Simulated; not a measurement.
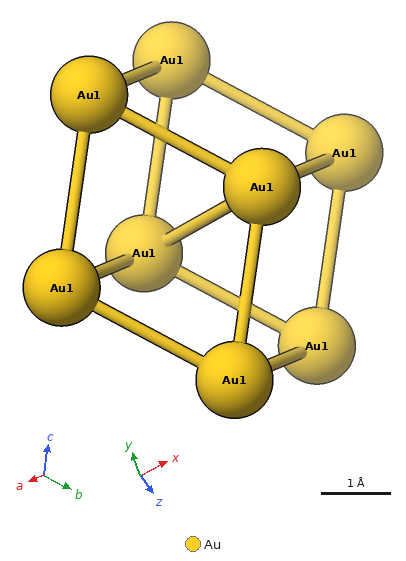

A scan of solid Au (Im-3m): the cell is strained along x and oppositely along y, with the atoms kept at their fractional coordinates. x, y and z are the Cartesian axes of the input. The picture shows the reference cell. Style: ball-and-stick. Shown: the cell of the calculation, slightly off an axis.

These are results of DFT r2SCAN, scalar-relativistic, plane waves, PAW, not measurements. Set-up: plane-wave cutoff 500 eV; k-point mesh 24 × 24 × 24; occupations gaussian; smearing width 0.15 eV; no spin polarisation. Energies (free energies at the smearing named) are counted from the cell as listed in its source, which wasn't relaxed.

```
Au
1.0
    -1.65727    1.65727    1.65727
     1.65727   -1.65727    1.65727
     1.65727    1.65727   -1.65727
Au
1
Direct
  0.00000 0.00000 0.00000
```

Q: Give the energy at each point (the strain: −0.1000, −0.0750, −0.0500, −0.0250, 0.0000, 0.0125, 0.0250, 0.0375, 0.0500, 0.0625, 0.0750, 0.0875, 0.1000).

A:
| strain | energy change (meV/atom) |
| --- | --- |
| −0.1000 | −12.8 |
| −0.0750 | −7.9 |
| −0.0500 | −3.8 |
| −0.0250 | −0.8 |
| 0.0000 | 0.0 |
| 0.0125 | −0.1 |
| 0.0250 | −0.8 |
| 0.0375 | −2.1 |
| 0.0500 | −3.8 |
| 0.0625 | −5.6 |
| 0.0750 | −7.9 |
| 0.0875 | −10.3 |
| 0.1000 | −12.8 |

Points that are alike by symmetry were computed once.

The lowest computed point lies at the strain −0.10 and 0.10 (by symmetry) (−12.8 meV/atom). A local maximum lies at 0.00 (0.0 meV/atom). The energy is still falling at the end of the range, so the minimum along this coordinate lies there or beyond. At the ends of the scan the energy is −12.8 meV/atom (−0.10) and −12.8 meV/atom (0.10). The unrelaxed reference is under a pressure of −4.7 GPa. The distortion takes the space group from Im-3m to Immm. At the strain −0.10 the cell of the drawing goes a 2.870 → 2.880 Å, b 2.870 → 2.880 Å, c 2.870 → 2.880 Å, α 109.5° → 117.6°, β 109.5° → 101.5°, γ 109.5° → 109.7°.

The computed profile (hollow markers are points alike by symmetry):

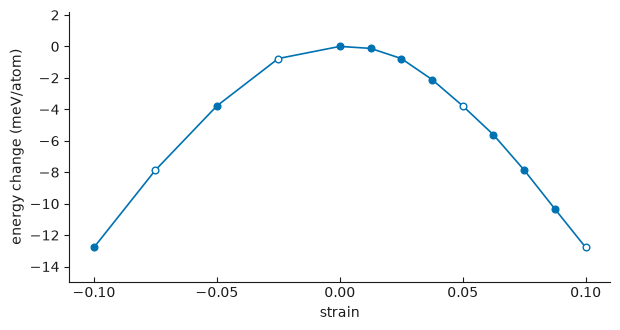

Cost: 9 of the runs behind this (r2SCAN single point) needed 4.3 to 25 s of wall time each (median 19 s), on one thread of AMD EPYC 9R45 (Zen 5). Launch command: `dft run input.yaml --threads 1 --pin off --max-ram 2560MiB --backend cpu --events-out ev --progress --plain --runs-dir out`. The hosts were shared, so the times are rough. The program was a development build.
